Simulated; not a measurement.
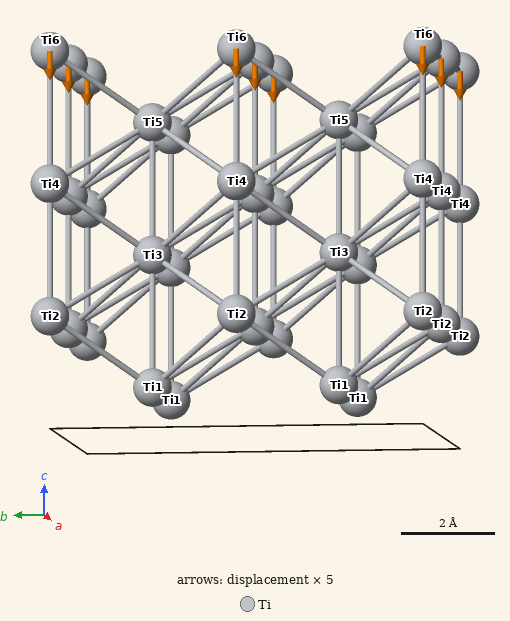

A constrained relaxation of a slab of composition Ti (cut from the Fm-3m phase). The starting structure is drawn; orange arrows show the displacements, 5 times their true length.

Style: ball-and-stick. Shown: the 2 × 2 repeat of the cell, outlined in the plane, without the vacuum, from a free direction.

Case: clean slab, lower half held. The slab is the (1 1 0) face of Ti. 3 atoms are held fixed.

Computed with an electronic-structure code, DFT PBEsol, scalar-relativistic, plane waves, PAW. Settings: plane-wave cutoff 420 eV; k-point mesh 10 × 7 × 1; occupations gaussian; smearing width 0.1 eV; no spin polarisation; dipole correction; atoms relaxed in a fixed cell; force threshold 0.03 eV/Å; at most 70 steps.

What did the optimiser do to the structure, and how much energy did it gain?

The atom that moves furthest is Ti6 (0.13 Å along the normal (−c)). The cell doesn't change. Near-neighbour distances that change, for instance: Ti4–Ti6 2.868 → 2.734 Å, Ti5–Ti6 2.868 → 2.812 Å, Ti3–Ti5 2.868 → 2.856 Å. Over 3 geometry steps the energy falls by 44.1 meV per cell of the calculation. Largest force component left free by the constraints: 0.65 eV/Å at the start, 0.021 eV/Å at the end. Cost: 81 s on 2 threads of Intel(R) Xeon(R) Platinum 8259CL CPU @ 2.50GHz (Skylake/Cascade Lake), with other jobs on the host, peak memory 0.66 GiB.
